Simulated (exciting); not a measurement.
# Zn (Fm-3m) in exciting: a series of runs

One crystal, Zn, is run at these levels: SOGGA exchange with PBE correlation+D2, RPBE; tasks: electric field gradients, real-space fields.

Program: exciting sodium. These are calculated values, not measurements. Logs are shortened: lines on timing, memory, paths and dates and some standing lists are left out, and cuts for length are marked.

### 1 The undisturbed crystal

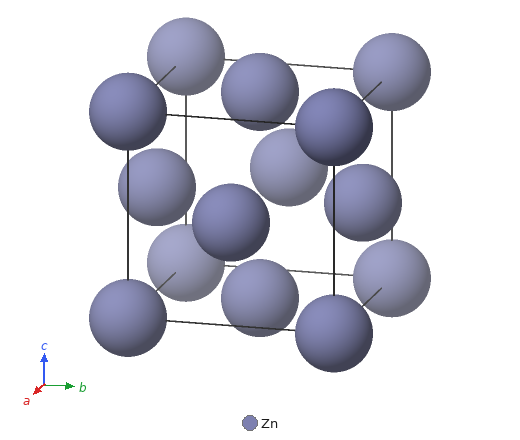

The structure, seen slightly off an axis (zinc blue).

This isn't the form of Zn at room conditions, which is hcp.

### 2 Electric field gradients, SOGGA exchange with PBE correlation+D2 (cell strained at random at fixed volume)

Contents of input.xml:

```xml
<input>
  <title>Zn</title>
  <structure speciespath="./" tshift="false">
    <crystal scale="5.2439563143">
      <basevect>0.006647249902 0.706427600365 0.707754095372</basevect>
      <basevect>0.697277992049 0.003734438400 0.710666906873</basevect>
      <basevect>0.708624731594 0.720686791049 -0.007611940783</basevect>
    </crystal>
    <species speciesfile="Zn.xml" rmt="2">
      <atom coord="0.000000000000 0.000000000000 0.000000000000"/>
    </species>
  </structure>
  <groundstate do="fromscratch" ngridk="10 10 10" rgkmax="9" gmaxvr="14" lmaxapw="10" lmaxmat="10" lmaxvr="8" stype="Gaussian" swidth="0.00183747" nempty="8" ValenceRelativity="iora*" epsengy="1e-05" epspot="1e-05" maxscl="60" tforce="true" outputlevel="normal">
    <libxc exchange="XC_GGA_X_SOGGA" correlation="XC_GGA_C_PBE"/>
  </groundstate>
  <properties>
    <EFG/>
    <mossbauer/>
    <DFTD2/>
  </properties>
</input>
```

Potentials or basis: all-electron LAPW+lo, shipped species files, valence relativity iora*.

Launch:

```
$ OMP_NUM_THREADS=1 exciting_smp
```

INFO.OUT:

```text
================================================================================
EXCITING SODIUM started
All units are atomic (Hartree, Bohr, etc.)
================================================================================

********************************************************************************
* Ground-state run starting from atomic densities                              *
********************************************************************************

++++++++++++++++++++++++++++++++++++++++++++++++++++++++++++++++++++++++++++++++
+ Starting initialization                                                      +
++++++++++++++++++++++++++++++++++++++++++++++++++++++++++++++++++++++++++++++++

 Lattice vectors (cartesian) :
      0.0348578881      3.7044754755      3.7114315574
      3.6564953292      0.0195832318      3.7267062137
      3.7159971357      3.7792500486     -0.0399166849

 Reciprocal lattice vectors (cartesian) :
     -0.8645079322      0.8589500418      0.8437070212
      0.8699928063     -0.8465931177      0.8368354050
      0.8428950510      0.8249798060     -0.8313501011

 Unit cell volume                           :     102.3683667325
 Brillouin zone volume                      :       2.4231139107

 Species :    1 (Zn)
     parameters loaded from                 :    Zn.xml
     name                                   :    zinc
     nuclear charge                         :     -30.00000000
     electronic charge                      :      30.00000000
     atomic mass                            :  119198.67800000
     muffin-tin radius                      :       2.00000000
     # of radial points in muffin-tin       :     350

     atomic positions (lattice) :
       1 :   0.00000000  0.00000000  0.00000000

 Total number of atoms per unit cell        :       1

 Spin treatment                             :    spin-unpolarised

 Number of Bravais lattice symmetries       :       2
 Number of crystal symmetries               :       2

 k-point grid                               :      10   10   10
 Total number of k-points                   :     504
 k-point set is reduced with crystal symmetries

 R^MT_min * |G+k|_max (rgkmax)              :       9.00000000
 Species with R^MT_min                      :       1 (Zn)
 Maximum |G+k| for APW functions            :       4.50000000
 Maximum |G| for potential and density      :      14.00000000

 G-vector grid sizes                        :      24    24    24
 Total number of G-vectors                  :    4751

 Maximum angular momentum used for
     APW functions                          :      10
     computing H and O matrix elements      :      10
     potential and density                  :       8
     inner part of muffin-tin               :       2

 Total nuclear charge                       :     -30.00000000
 Total electronic charge                    :      30.00000000
 Total core charge                          :      12.00000000
 Total valence charge                       :      18.00000000

 Number of empty states                     :       8
 Total number of valence states             :      18

 Maximum Hamiltonian size                   :     181
 Maximum number of plane-waves              :     169
 Total number of local-orbitals             :      12

 Exchange-correlation type                  :     100
     libxc; exchange: Second-order generalized gradient approximation; correlation: Perdew, Burke & Ernzerhof (see libxc for references)

 Smearing scheme                            :    Gaussian
 Smearing width                             :       0.00183747

 Using multisecant Broyden potential mixing

++++++++++++++++++++++++++++++++++++++++++++++++++++++++++++++++++++++++++++++++
+ Ending initialization                                                        +
++++++++++++++++++++++++++++++++++++++++++++++++++++++++++++++++++++++++++++++++

********************************************************************************
* Groundstate module started                                                   *
********************************************************************************
 Output level for this task is set to normal

++++++++++++++++++++++++++++++++++++++++++++++++++++++++++++++++++++++++++++++++
+ Self-consistent loop started                                                 +
++++++++++++++++++++++++++++++++++++++++++++++++++++++++++++++++++++++++++++++++
 Density and potential initialised from atomic data

++++++++++++++++++++++++++++++++++++++++++++++++++++++++++++++++++++++++++++++++
+ SCF iteration number :    1                                                  +
++++++++++++++++++++++++++++++++++++++++++++++++++++++++++++++++++++++++++++++++
 Total energy                               :     -1789.39167434
 _______________________________________________________________
 Fermi energy                               :         0.28346660
 Kinetic energy                             :      1829.88640461
 Coulomb energy                             :     -3549.47154647
 Exchange energy                            :       -68.35369220
 Correlation energy                         :        -1.45284028

 DOS at Fermi energy (states/Ha/cell)       :        13.87593174

 Electron charges :
     core                                   :        12.00000000
     core leakage                           :         0.00088766
     valence                                :        18.00000000
     interstitial                           :         1.98811038
     charge in muffin-tin spheres :
                  atom     1    Zn          :        28.01188962
     total charge in muffin-tins            :        28.01188962
     total charge                           :        30.00000000
[... 322 lines left out ...]
 Electron charges :
     core                                   :        12.00000000
     core leakage                           :         0.00085186
     valence                                :        18.00000000
     interstitial                           :         1.90951560
     charge in muffin-tin spheres :
                  atom     1    Zn          :        28.09048440
     total charge in muffin-tins            :        28.09048440
     total charge                           :        30.00000000

 RMS change in effective potential (target) :  0.251123E-08  ( 0.100000E-04)
 Absolute change in total energy   (target) :  0.982006E-06  ( 0.100000E-04)
 Charge distance                   (target) :  0.177433E-08  ( 0.100000E-04)
 Abs. change in max-nonIBS-force   (target) :   0.00000      ( 0.500000E-04)

++++++++++++++++++++++++++++++++++++++++++++++++++++++++++++++++++++++++++++++++
| Convergency criteria checked for the last 2 iterations                       +
| Convergence targets achieved. Performing final SCF iteration                 +
++++++++++++++++++++++++++++++++++++++++++++++++++++++++++++++++++++++++++++++++
 Total energy                               :     -1794.49852140
 _______________________________________________________________
 Fermi energy                               :         0.26523007
 Kinetic energy                             :      1827.25514044
 Coulomb energy                             :     -3551.74353434
 Exchange energy                            :       -68.55548869
 Correlation energy                         :        -1.45463882

 DOS at Fermi energy (states/Ha/cell)       :        15.07153161

 Electron charges :
     core                                   :        12.00000000
     core leakage                           :         0.00085186
     valence                                :        18.00000000
     interstitial                           :         1.90951560
     charge in muffin-tin spheres :
                  atom     1    Zn          :        28.09048440
     total charge in muffin-tins            :        28.09048440
     total charge                           :        30.00000000

++++++++++++++++++++++++++++++++++++++++++++++++++++++++++++++++++++++++++++++++
+ Self-consistent loop stopped                                                 +
++++++++++++++++++++++++++++++++++++++++++++++++++++++++++++++++++++++++++++++++
 STATE.OUT is written

--------------------------------------------------------------------------------
- Writing atomic positions and forces                                          -
--------------------------------------------------------------------------------

 Atomic positions (lattice) :
 atom     1  Zn  :     0.00000000    0.00000000    0.00000000

 Total atomic forces including IBS (cartesian) :
 atom     1  Zn  :     0.00000000    0.00000000    0.00000000

 Atomic force components including IBS (cartesian) :
 atom     1  Zn  :     0.00000000    0.00000000    0.00000000   HF force
                 :     0.00000000    0.00000000    0.00000000   core correction
                 :     0.00000000    0.00000000    0.00000000   IBS correction

********************************************************************************
* Groundstate module stopped                                                   *
********************************************************************************

--------------------------------------------------------------------------------
- CAUTION! Warnings have been written in file WARNING.OUT !                    -
--------------------------------------------------------------------------------
================================================================================
| EXCITING SODIUM stopped                                                      =
================================================================================
```

It took 3 min on 1 thread of Arm Neoverse V1, shared host; peak memory 0.1 GiB.

What came out:

```
Free energy                                       : -48830.7931 eV
Band gap on the k mesh                            : none (metal or under the smearing width)
All electrons inside the program's atomic spheres : Zn 28.09 (radii Zn 2.0 bohr)
Dispersion energy per atom                        : -0.332 eV
```

Electric field gradients, principal values (1e21 V/m²):
```
atom     Vxx     Vyy    Vzz     η
1 Zn  -0.141  -0.464  0.606  0.53
```

Caveat: the field gradient of a metal still moves by tens of percent with the k mesh; the log's total energy holds no entropy term; the free energy is that total less TS from the occupations; the dispersion energy is computed afterwards and isn't part of the total energy; EFG.OUT prints the tensor in atomic units and with the sign opposite to the usual one.

### 3 Real-space fields, RPBE (cell strained at random at fixed volume)

Contents of input.xml:

```xml
<input>
  <title>Zn</title>
  <structure speciespath="./" tshift="false">
    <crystal scale="5.3914040549">
      <basevect>-0.001003852719 0.712623969346 0.701545487190</basevect>
      <basevect>0.676671741303 0.005853120307 0.694688514164</basevect>
      <basevect>0.668597106145 0.697692711669 0.013927404957</basevect>
    </crystal>
    <species speciesfile="Zn.xml" rmt="2">
      <atom coord="0.000000000000 0.000000000000 0.000000000000"/>
    </species>
  </structure>
  <groundstate do="fromscratch" ngridk="10 10 10" rgkmax="8" gmaxvr="14" lmaxapw="10" lmaxmat="10" lmaxvr="8" stype="Methfessel-Paxton 1" swidth="0.00099958" nempty="8" ValenceRelativity="iora*" epsengy="1e-05" epspot="0.0001" maxscl="60" outputlevel="normal" lmaxinr="3">
    <libxc exchange="XC_GGA_X_RPBE" correlation="XC_GGA_C_PBE"/>
  </groundstate>
  <properties>
    <chargedensityplot>
      <plot3d>
        <box grid="15 14 14">
          <origin coord="0 0 0"/>
          <point coord="1 0 0"/>
          <point coord="0 1 0"/>
          <point coord="0 0 1"/>
        </box>
      </plot3d>
    </chargedensityplot>
    <elfplot>
      <plot3d>
        <box grid="15 14 14">
          <origin coord="0 0 0"/>
          <point coord="1 0 0"/>
          <point coord="0 1 0"/>
          <point coord="0 0 1"/>
        </box>
      </plot3d>
    </elfplot>
    <exccplot>
      <plot3d>
        <box grid="15 14 14">
          <origin coord="0 0 0"/>
          <point coord="1 0 0"/>
          <point coord="0 1 0"/>
          <point coord="0 0 1"/>
        </box>
      </plot3d>
    </exccplot>
  </properties>
</input>
```

Potentials or basis: all-electron LAPW+lo, shipped species files, valence relativity iora*.

Launch:

```
$ OMP_NUM_THREADS=1 exciting_smp
```

INFO.OUT:

```text
================================================================================
EXCITING SODIUM started
[... 10 lines left out ...]

 Lattice vectors (cartesian) :
     -0.0054121756      3.8420437580      3.7823151843
      3.6482107699      0.0315565366      3.7453464722
      3.6046771492      3.7615433148      0.0750882676

 Reciprocal lattice vectors (cartesian) :
     -0.8645677539      0.8118385903      0.8353049845
      0.8555412654     -0.8368566127      0.8512960733
      0.8758929373      0.8481822348     -0.8603230075

 Unit cell volume                           :     102.3683847614
 Brillouin zone volume                      :       2.4231134839

 Species :    1 (Zn)
     parameters loaded from                 :    Zn.xml
[... 386 lines left out ...]
 Absolute change in total energy   (target) :  0.494801E-07  ( 0.100000E-04)
 Charge distance                   (target) :  0.141090E-09  ( 0.100000E-04)

++++++++++++++++++++++++++++++++++++++++++++++++++++++++++++++++++++++++++++++++
| Convergency criteria checked for the last 2 iterations                       +
| Convergence targets achieved. Performing final SCF iteration                 +
++++++++++++++++++++++++++++++++++++++++++++++++++++++++++++++++++++++++++++++++
 Total energy                               :     -1796.31029076
 _______________________________________________________________
 Fermi energy                               :         0.26993288
 Kinetic energy                             :      1829.24137560
 Coulomb energy                             :     -3553.68175556
 Exchange energy                            :       -70.41474354
 Correlation energy                         :        -1.45516726

 DOS at Fermi energy (states/Ha/cell)       :         5.96720694

 Electron charges :
     core                                   :        12.00000000
     core leakage                           :         0.00083261
     valence                                :        18.00000000
     interstitial                           :         1.90328381
     charge in muffin-tin spheres :
                  atom     1    Zn          :        28.09671619
     total charge in muffin-tins            :        28.09671619
     total charge                           :        30.00000000

++++++++++++++++++++++++++++++++++++++++++++++++++++++++++++++++++++++++++++++++
[... 12 lines left out ...]
| EXCITING SODIUM stopped                                                      =
================================================================================
```

stdout:

```text
Info(rhoplot):
 3D density plot written to RHO3D.xml

Info(potplot):
 3D Coulomb potential plot written to VCL3D.xml
 3D exchange-correlation potential plot written to VXC3D.xml

Info(elfplot): 3D ELF plot written to ELF3D.xml
```

Run time: 2.7 min. Hardware: 1 thread of Arm Neoverse V1, shared host; peak memory 0.1 GiB.

Results:

```yaml
Band_gap_on_the_k_mesh: none (metal or under the smearing width)
All_electrons_inside_the_program's_atomic_spheres: Zn 28.10 (radii Zn 2.0 bohr)
```

Levels at points of the mesh, in eV from the Fermi level:
```
           k point  band 5  band 6  band 7  band 8  band 9  band 10  band 11  band 12  band 13  band 14
(0.00, 0.00, 0.00)   -7.80   -7.72   -7.66   -7.39   -7.31    17.54    17.67    18.32    19.26    20.96
(0.50, 0.00, 0.00)   -7.74   -7.71   -7.11   -7.04   -3.16    -1.71    15.06    15.67    17.31    19.25
(0.00, 0.50, 0.00)   -7.82   -7.65   -7.07   -7.05   -3.04    -1.46    14.29    15.24    17.61    18.43
(0.50, 0.50, 0.00)   -8.34   -7.09   -7.01   -6.96   -1.21     1.54     8.05     8.64    12.12    13.38
(0.00, 0.00, 0.50)   -7.80   -7.68   -7.06   -7.04   -2.88    -1.13    13.95    14.93    17.06    18.18
(0.50, 0.00, 0.50)   -8.35   -7.09   -7.01   -6.98   -1.46     1.16     8.43     8.88    12.42    13.71
(0.00, 0.50, 0.50)   -8.33   -7.08   -7.00   -6.97   -0.77     2.18     7.23     8.40    11.45    12.98
(0.50, 0.50, 0.50)   -7.76   -7.68   -7.11   -7.03   -3.14    -1.67    14.80    15.79    17.33    18.97
```

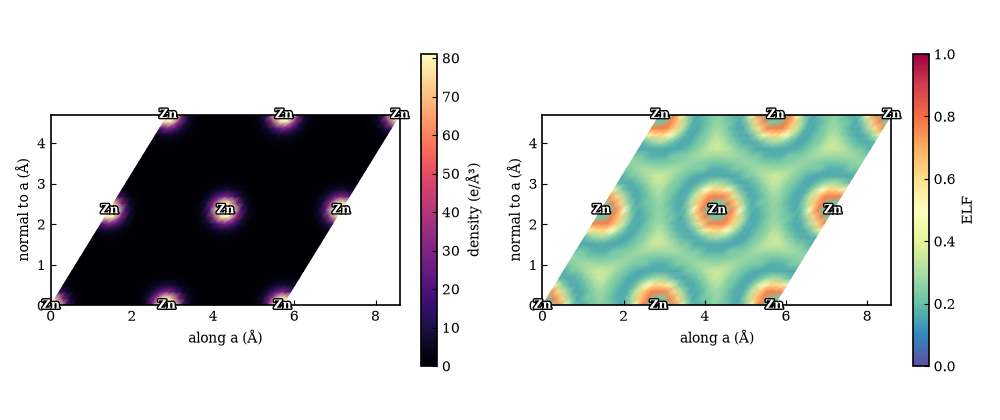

Density (left) and ELF (right) in the ac plane at y = 0.000 (fractional), which holds Zn. Only atoms in the plane are labelled; the density scale stops at 81.04 e/Å³.
